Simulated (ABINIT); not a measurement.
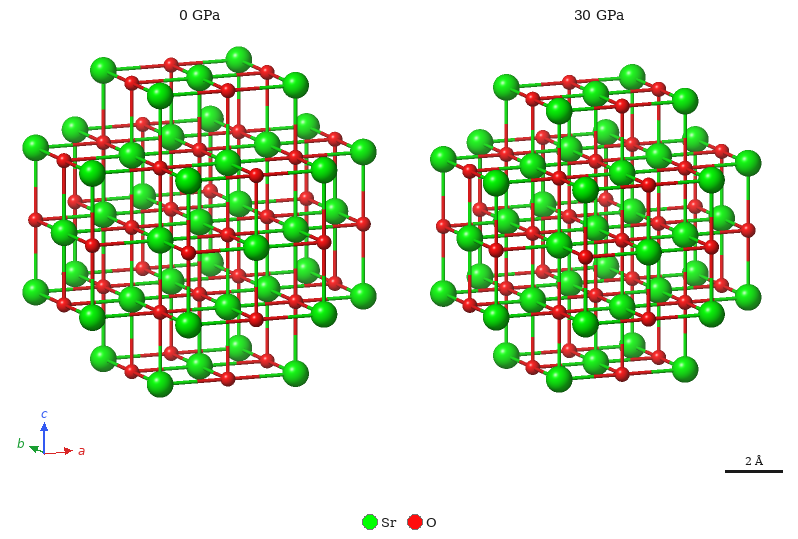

A crystal of SrO (set up in Fm-3m), relaxed (cell and atoms) at several target pressures. The picture shows the first and the last member. Style: ball-and-stick. Shown: the conventional cell (4 times the calculation's cell), slightly off an axis. Lengths and directions refer to the drawn axes.

Computed with ABINIT 10.8.3: PBE, JTH PAW PBE v2.0. (plane-wave cutoff 625.9 eV; k-point mesh 9 × 9 × 9; occupations fermi-dirac; smearing width 0.05 eV; no spin polarisation)

| pressure (GPa) | volume (Å³/atom) | a (Å) |
| --- | --- | --- |
| 0 | 17.501 | 5.193 |
| 5 | ? | ? |
| 10 | 15.911 | 5.030 |
| 20 | 14.857 | 4.917 |
| 30 | 14.080 | 4.829 |

Fill in the missing row.

Answer. Murnaghan's form V = V₀(1 + B′P/B₀)^(−1/B′), with V₀ = 17.501 Å³ from the row at zero pressure, fits the other rows with B₀ = 86.1 GPa and B′ = 4.04 (largest miss 0.001 Å³). At 5 GPa it gives 17.501 × (1 + 4.04 × 5/86.1)^(−1/4.04) = 16.611 Å³ per atom. The calculation gives 16.601 Å³/atom (a = 5.102 Å). The estimate is 0.010 Å³/atom too high. From the first member to the last: Sr–Sr 3.672 → 3.415 Å, O–Sr 2.596 → 2.415 Å.

The whole series:

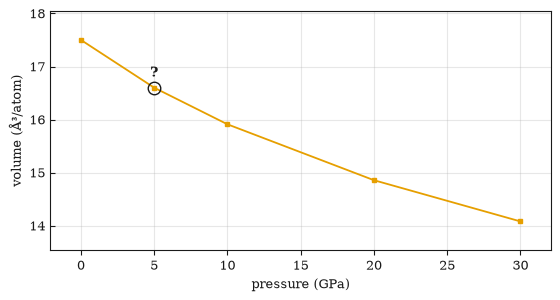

Cost: 5 timed runs behind this (PBE cell relaxation; inputs of 2 atoms) took 48 to 75 s of wall time each (median 64 s), on one thread of Arm Neoverse V2. Launch command: `abinit run.abi > log 2>&1`. The hosts were shared with other jobs.
